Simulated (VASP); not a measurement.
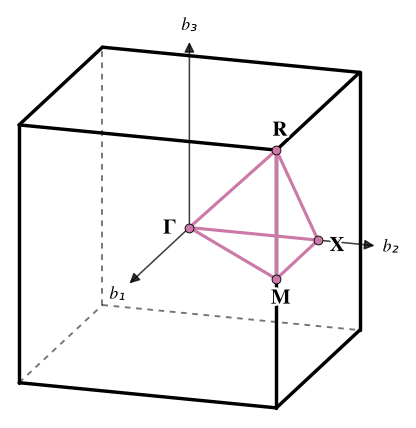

The figure shows the first Brillouin zone with its special points and a band path. Crystal: Ti3AlC, a cell listed in the Materials Project, as set up for an electronic-structure calculation. The drawing is computed from the coordinates (standard cell, symmetry found to 0.002 Å).

Labels and path follow the convention of Hinuma et al. (2017), as computed by seekpath; the arrows show the directions of the reciprocal primitive vectors b₁, b₂, b₃.

### What lattice type do the shape and the labels point to?

A simple cubic lattice (cP; extended symbol cP2). The zone is a cube: 6 faces (6 with 4 edges), 12 edges, 8 vertices.

### In which order does the conventional band path visit the special points?

Γ–X–M–Γ–R–X | R–M

Time and hardware: the PBE single point behind this (5 atoms in its input) needed 63 s of wall time on one MPI rank of AMD EPYC 7R13 (Zen 3). The command was `mpirun -np 1 vasp_std > vasp.out`. The host was shared, so the time is rough.
